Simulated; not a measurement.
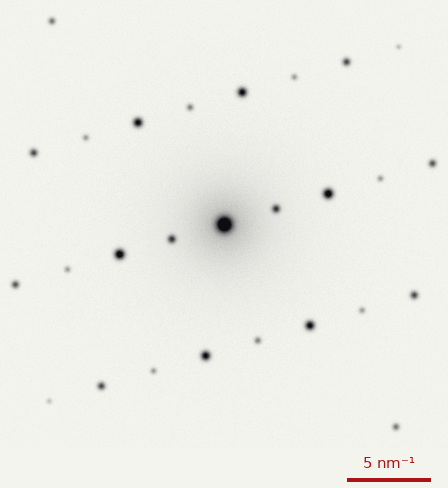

The pattern is a kinematic simulation for 200 kV electrons (no multiple scattering; isotropic B = 0.5 Å²).

It belongs to GaSb, space group F-43m (No. 216), a = 6.11 Å. Structure: a calculation's input that goes back to an entry of the Crystallography Open Database (an earlier step may have relaxed or displaced it).

```
Ga Sb
1.0
     6.11153    0.00000    0.00000
     0.00000    6.11153    0.00000
     0.00000    0.00000    6.11153
Ga Sb
4 4
Cartesian
  0.0000 0.0000 0.0000
  0.0000 3.0558 3.0558
  3.0558 0.0000 3.0558
  3.0558 3.0558 0.0000
  1.5279 1.5279 1.5279
  1.5279 4.5836 4.5836
  4.5836 1.5279 4.5836
  4.5836 4.5836 1.5279
```

Q: Which low-index zone axis gives this pattern?

A: The spots form a rectangular net whose two shortest vectors correspond to d = 3.06 Å and 1.37 Å, 90.0° apart. They index as 0 0 2 and 2 -4 0, so the zone axis is [210] (or an equivalent direction of <210>).

Run time: the PBEsol single point behind this (2 atoms in its input) needed 6.8 s (wall time) on 4 threads (processor not recorded). The program was a development build.
